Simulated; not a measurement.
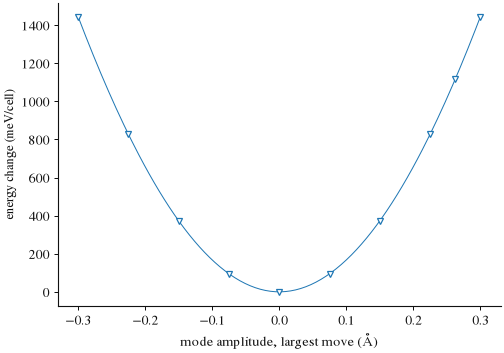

Plotted: energy change against mode amplitude for SiNi, space group Pnma (No. 62).

Structure:
```xyz
8
Lattice="5.0878 0.0000 0.0000 0.0000 3.3578 0.0000 0.0000 0.0000 5.5278" Properties=species:S:1:pos:R:3 pbc="T T T"
Si    1.6354    2.5183    0.4785
Si    0.9085    0.8394    3.2424
Si    4.1793    2.5183    2.2855
Si    3.4525    0.8394    5.0494
Ni    0.0473    0.8394    1.0358
Ni    2.4966    2.5183    3.7998
Ni    2.5912    0.8394    1.7281
Ni    5.0405    2.5183    4.4920
```

Displacement pattern for amplitude 1 (x, y, z for each atom, in the order of the cell):
```json
{"atom": "Si1", "x": "-0.26", "y": "0.00", "z": "0.35"}
{"atom": "Si2", "x": "-0.26", "y": "0.00", "z": "-0.35"}
{"atom": "Si3", "x": "-0.26", "y": "0.00", "z": "-0.35"}
{"atom": "Si4", "x": "-0.26", "y": "0.00", "z": "0.35"}
{"atom": "Ni5", "x": "0.12", "y": "0.00", "z": "-0.99"}
{"atom": "Ni6", "x": "0.12", "y": "0.00", "z": "0.99"}
{"atom": "Ni7", "x": "0.12", "y": "0.00", "z": "0.99"}
{"atom": "Ni8", "x": "0.12", "y": "0.00", "z": "-0.99"}
```

Method: a normal mode of the cell frozen into a crystal at growing amplitude, by plane-wave density functional theory with PAW datasets, free energies less that of the undisturbed cell; scalar-relativistic. Level: PBEsol, no spin polarisation.

- wave cutoff: 420 eV
- k mesh: 8×12×8
- occupations: Gaussian
- smearing width: 0.15 eV
- k shift: (0, 0, 0) (mesh steps)
- start: relaxed

The points at mode amplitude −0.225, −0.075, 0.15 and 0.3 follow from computed ones by symmetry.

**Does the undistorted structure sit at the bottom of the curve?**

Yes: the energy rises on both sides of the starting structure, which is therefore a minimum along this path.

**What does the calculation give for the harmonic force constant k (E = k x²/2 near the start)?**

33.6 eV/Å².

Caveats: no spin polarisation, a magnetic state may lie lower.

The computed values:

```
mode amplitude, largest move (Å)  energy change (meV/cell)
                         -0.3000                    1444.6
                         -0.2250                     827.5
                         -0.1500                     372.9
                         -0.0750                      94.8
                          0.0000                       0.0
                          0.0750                      94.8
                          0.1500                     372.9
                          0.2250                     827.5
                          0.2625                    1116.9
                          0.3000                    1444.6
```

Cost: 6 of the runs behind this (PBEsol single point; inputs of 8 atoms) took 32 to 64 s of wall time each (median 58 s), on 2 threads of Intel Xeon Platinum 8259CL (Skylake/Cascade Lake) or Intel Xeon Platinum 8375C (Ice Lake). Launch command: `dft run input.yaml --threads 2 --pin off --max-ram 5120MiB --backend cpu --events-out ev --progress --plain --runs-dir out`. The hosts were shared with other jobs. The program was a development build.
